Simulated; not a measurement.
# Geometry relaxation of SnO2

System: SnO2 (I4₁/amd, 6 atoms in the cell).
Method: DFT, PBE, plane waves, PAW, no spin polarisation.

The structure derives from a Materials Project entry. The run did not end well.

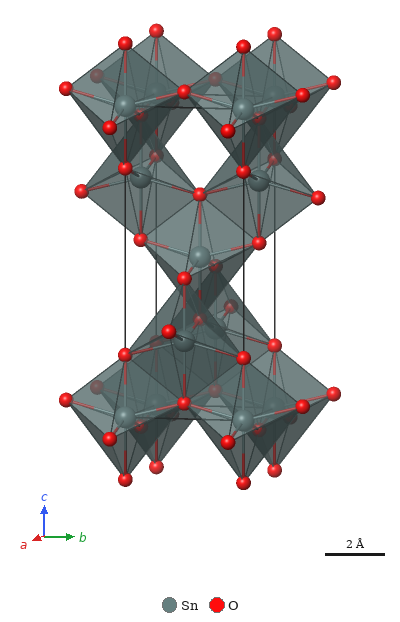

*The input geometry (polyhedral view of the cell 2 times as large as that of the calculation, set on its symmetry axes, seen slightly off an axis; polyhedra are completed across the faces of the cell).*

**Input**
```yaml
crystal:
  lattice:
    - [-2.0901965341, 2.0901965341, 5.3555203199]
    - [2.0901965341, -2.0901965341, 5.3555203199]
    - [2.0901965341, 2.0901965341, -5.3555203199]
  atoms:
    - { symbol: Sn, position: [0.75, 0.25, 0.5] }
    - { symbol: Sn, position: [0.0, 0.0, 0.0] }
    - { symbol: O, position: [0.8000571187, 0.8000571187, 0.0] }
    - { symbol: O, position: [0.9499428813, 0.4499428813, 0.5] }
    - { symbol: O, position: [0.1999428813, 0.1999428813, 0.0] }
    - { symbol: O, position: [0.5500571187, 0.0500571187, 0.5] }
basis:
  ecutwfc: 420
kpoints:
  mp_grid: { grid: [10, 10, 10] }
hamiltonian:
  xc: pbe
scf:
  occupations: { method: gaussian, width: 0.02 }
  max_iter: 3
output:
  forces: true
  eigenvalues: true
  stress: true
relax:
  adjacent_minimum: "off"
  f_tol: 0.01
  max_steps: 30
  cell: { stress_tol: 0.1, fix: [volume] }
```

Launched with:
```bash
dft run input.yaml --threads 1 --pin off --max-ram 2560MiB --backend cpu --events-out ev --progress --plain --runs-dir out
```

**What the program printed**
```
The last accepted step is kept in [file] (removed where the run ends without a failure and the disk answers)
basis.fft_grid_basis auto: the FFT boxes are laid along the combinations [[1, 0, 1], [0, 1, 1], [0, 0, 1]] of the cell's own vectors, 4.180, 4.180 and 6.117 Å long. The dense box has 30×30×45 points. Along the cell's own vectors, as sized, it would have 45×45×45, 2.25 times as many. Of the 16 symmetry operations that the crystal satisfies within crystal.symmetry.tolerance (time reversal apart; of a slab, those that keep its plane) the dense box along the cell's own vectors carries 16, and the one as laid loses 12 of those. basis.fft_grid_basis: typed keeps the cell's own vectors: state it where this run's energies or levels are differenced outside the engine with another run's, or held beside a run that keeps those vectors.
Engine: dft, aarch64-unknown-linux-gnu
Pseudopotentials: kind: paw
Pseudopotential: Sn, paw, valence charge 14, recommended cutoff 420 eV (normal), Sn.paw
Pseudopotential: O, paw, valence charge 6, recommended cutoff 420 eV (normal), O.paw
Functional definition: PBE
  parameter kappa = 0.804
  parameter beta = 0.06672455060314922
  exchange = pbe_x(kappa = kappa, mu = beta*pi^2/3)
  correlation = pbe_c(beta = beta)
Crystal: 6 atoms, lattice volume = 93.591 Å³
Basis set: ecut = 420 eV, 1781 PW (Γ), FFT grids on a1+a3, a2+a3, a3, exchange–correlation on 60×60×90 points (8 copies of the dense FFT grid, shifted against one another)
Bands: 32, of which v1, the nominal top of the filled ones, is band 26 counted from 1 (25 counted from 0)
Symmetry: 16 space group operations
Space group: I41/amd (ITA 141), of the structure as read, at distance tolerance 4.5e-5 Å
k-points: 102 of 1000
Non-local potential: Sn, projectors of the file, l = 0: 2, l = 1: 2, l = 2: 2, l = 3: 2
Non-local potential: O, projectors of the file, l = 0: 2, l = 1: 2, l = 2: 1
PAW form: soft (Blöchl's): semilocal exchange-correlation on the pseudo side does not see the compensation charge
PAW one-centre angular grid: Sn, 590 points (default); XC on 64 Gauss nodes
PAW one-centre angular grid: O, 110 points (default); XC on 64 Gauss nodes
Initial density: superposition of atomic densities (neutral atoms: chi_scale 0, normalization atom), corrected by the library's trained network
Initial wavefunctions: pseudopotential atomic-orbital guess
Functional: x = pbe(κ = 0.804, μ = 0.2195149727645171), c = pbe(β = 0.06672455060314922)
SCF iter   1: F=—  HF=-14317.317275 eV  |F-HF|=—  |Δ(HF+E_count)|=         —  Δρ=1.89e-3  dr2=1.50e-3  ethr=1.77e-3  ⟨swp⟩=4.8  Hψ=32107  notcnv=0
preconditioner: auto → Resta (q_TF=auto, 2.474 Å⁻¹)  ε∞=3.3  [insulator: Δε(μ)=0.543 eV  Ē_g=18.231 eV  σ=0.020 eV  W_gap=1.00  n_scr=32 (ndim 8)  ℏωp=27.7 eV  f_vac=0.168  D(μ)=0.00/eV (n_scr^D=0)  ε∞_Penn≈3.3]
SCF iter   2: F=—  HF=-14317.318091 eV  |F-HF|=—  |Δ(HF+E_count)|=   8.16e-4  Δρ=9.50e-4  dr2=3.38e-4  ethr=2.88e-6  ⟨swp⟩=3.7  Hψ=15925  notcnv=0
SCF iter   3: F=—  HF=-14317.318499 eV  |F-HF|=—  |Δ(HF+E_count)|=   4.08e-4  Δρ=3.21e-4  dr2=7.11e-5  ethr=6.50e-7  ⟨swp⟩=3.3  Hψ=15323  notcnv=0
Error: did not converge after 3 iterations: dr2 = 7.11e-5 (threshold 1.00e-7), under the density mixer `msr1`, which `scf.mixing.algorithm: auto` chose by the deck's other keys (type `scf.mixing.algorithm: msr1` to keep it); raise `scf.max_iter`, which need not help a stalled SCF, or adjust the mixing (`scf.mixing`) or, under a smearing, its width (`scf.occupations.width`, in either direction: another width is another result); this SCF holds its density and magnetisation to the symmetry operations that it keeps, and cannot end on a state that breaks one of them: if the state sought breaks one, re-run with `crystal.symmetry.detect: false`, without `crystal.symmetry.time_reversal: true`, on a non-collinear deck whose state breaks time reversal, with `crystal.symmetry.time_reversal: false` beside it (there exact exchange or a DFT+U term alone can polarise the run; a magnetic state wants starting moments), where the deck allows it (that run may end on another state, and need not converge either); this run sums exchange and correlation on more points than the dense box has (`basis.xc_grid`), where a deck that converges on the dense box may not converge: try another level (where the key is left out runs that use forces, runs that use the stress, dielectric runs by a finite field, finite-displacement phonons, runs of phonons.displacement_patterns under a GGA or a meta-GGA, phonons by method: dfpt, dielectric runs by the response, runs on support functions, runs on PAW files under a meta-GGA or a hybrid on one, runs at kind: all_electron or under a hybrid on a GGA, runs under a text's formulas of a gradient, and runs on PAW files that evaluate rPW86 or Becke's exchange or LYP's correlation can take a finer level, which can go by the root key accuracy; a number is taken as typed), or, where it is served, `1`, the dense box, on which forces and the stress change with where the atoms sit on the grid; a lower level also moves a field's Born charges, by the response (dielectric, § Limitations, in the input reference) or by a finite field; under a meta-GGA, try another mixer (`scf.mixing.algorithm: anderson` or `broyden`); mind that the stability of the state on which such a run converges can go unchecked at the default of `scf.lower_state_search`; see `basis.xc_grid`, Limitations — the other mixer that `auto` picks from is left to try (`scf.mixing.algorithm: broyden`); it can need more iterations, either can converge an SCF that the other leaves open, and the two can end on different states; the input reference at `scf.mixing.algorithm` says more, and from which start to try it
```

**Outcome**

```csv
quantity,value
outcome,not converged
space group (tolerance 0.01 Å),I4₁/amd (141)
hardware,"1 thread of Arm Neoverse V1, 24 GiB of memory available, shared host"
wall time,18 s
peak memory,0.47 GiB
```

A setting was made wrong on purpose: too few SCF iterations. The cap is below what the field needs. The run did not converge: “did not converge after 3 iterations: dr2 = 7.11e-5 (threshold 1.00e-7), under the density mixer `msr1`, which `scf.mixing.algorithm: auto` chose by the deck's other keys (type `scf.mixing.algorithm: msr1` to keep it) …” Its last values aren't those of a finished run.
